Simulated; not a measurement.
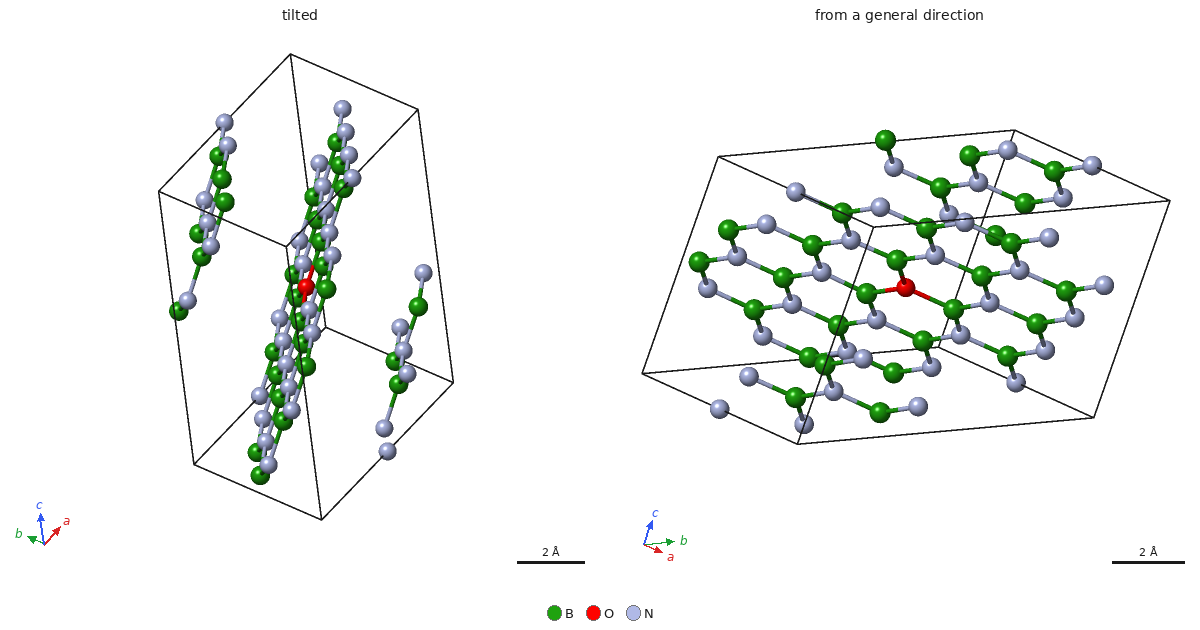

We look at a ball-and-stick model of the crystal slightly off an axis and from a general direction. The supercell is outlined; an atom on or near a face, edge or corner is repeated at each equivalent position. The host is BN, in a cell of 48 sites, and the cell carries a charge of +1.

### Identify the point defect.

Oxygen on a nitrogen site (a substitutional impurity). It is bonded to three B in a trigonal planar arrangement at about 1.5 Å.

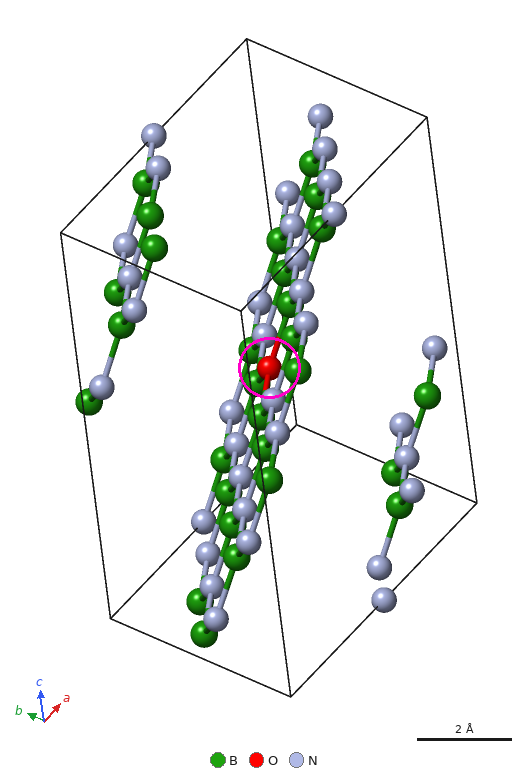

The same cell with a ring at the defect's site.

The atoms were relaxed in the host's cell with DFT PBE+D3(BJ), scalar-relativistic, plane waves, PAW.

Timing: a run of the PBE+D3(BJ) relaxation behind this (48 atoms in its input) took 39 s on 4 threads of Arm Neoverse V1, with a peak memory of 1.2 GiB. The machine was shared with other jobs. The program was a development build.
